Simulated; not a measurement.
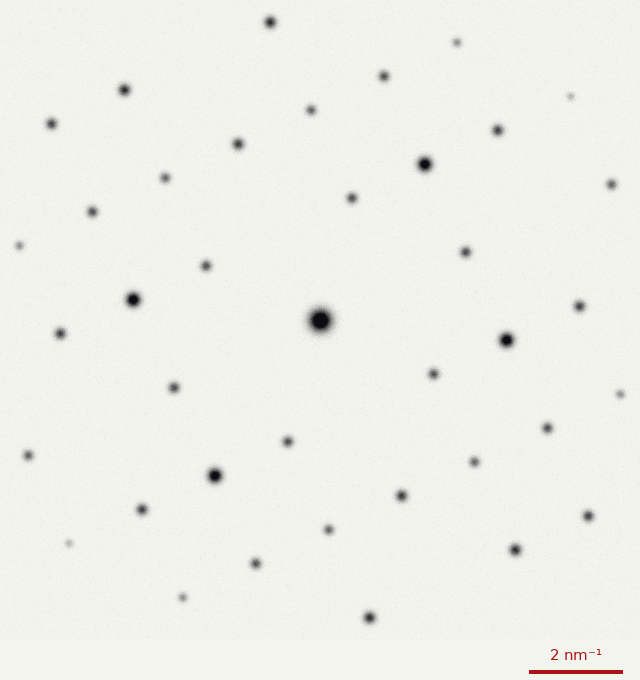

Kinematic zone-axis pattern, calculated for 200 keV electrons with B = 0.5 Å².

Phase: FeSe₂, space group Pnnm (No. 58), a = 4.79 Å, b = 5.78 Å, c = 3.58 Å. Structure: the input geometry of an electronic-structure calculation (not necessarily at equilibrium).

Q: Which low-index zone axis gives this pattern?

A: The spots form a rectangular net whose two shortest vectors correspond to d = 5.78 Å and 4.79 Å, 90.0° apart. They index as 0 -1 0 (itself extinct) and 1 0 0 (itself extinct), so the zone axis is [001].

Q: Which reflections of this zone are missing, and why?

A: A screw axis and a glide plane both extinguish reflections such as 0 1 0, 1 0 0, 0 3 0. In a thicker crystal double diffraction can put intensity into those places emptied by glide planes or screw axes that lie on the net of the visible spots, but never into those emptied by centring.

Timing: the run behind this (6 atoms in its input) took 26 s of wall time on 2 threads (processor not recorded). The program was a development build.
